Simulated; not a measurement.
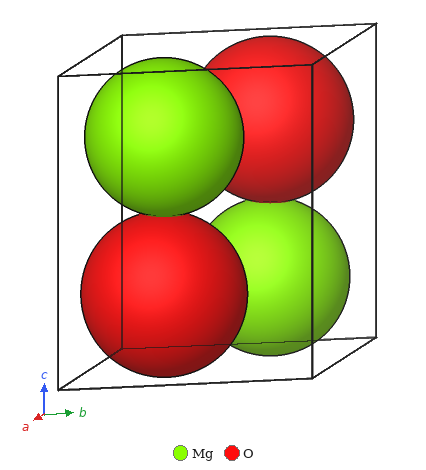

A space-filling picture of a crystal structure, seen slightly off an axis. The conventional unit cell is outlined; an atom on or near a face, edge or corner is repeated at each equivalent position.

MgO, space group P6_3/mmc (No. 194), a = 3.49 Å, b = 3.49 Å, c = 4.19 Å, α = 90.00°, β = 90.00°, γ = 120.00°.

Electronic-structure method: DFT, PBEsol, plane waves, PAW. Parameters: a kinetic-energy cutoff of 420 eV, k-point mesh 9×9×6, no spin polarisation.

Question: Predict the gap.

Answer: An insulator at this level, with a gap of 3.27 eV, direct.

Question: Estimate ε∞.

Answer: ε∞ averages 3.1.

Provenance: a structure listed in the Materials Project. Earlier steps of the study may have refined or changed the cell and positions. It was run through an electronic-structure code as a DFT input.

Cost: the PBEsol phonon run behind this took 72 s (wall time) on 2 threads of Arm Neoverse V1, with a peak memory of 0.84 GiB. The host was shared, and the program was a development build.
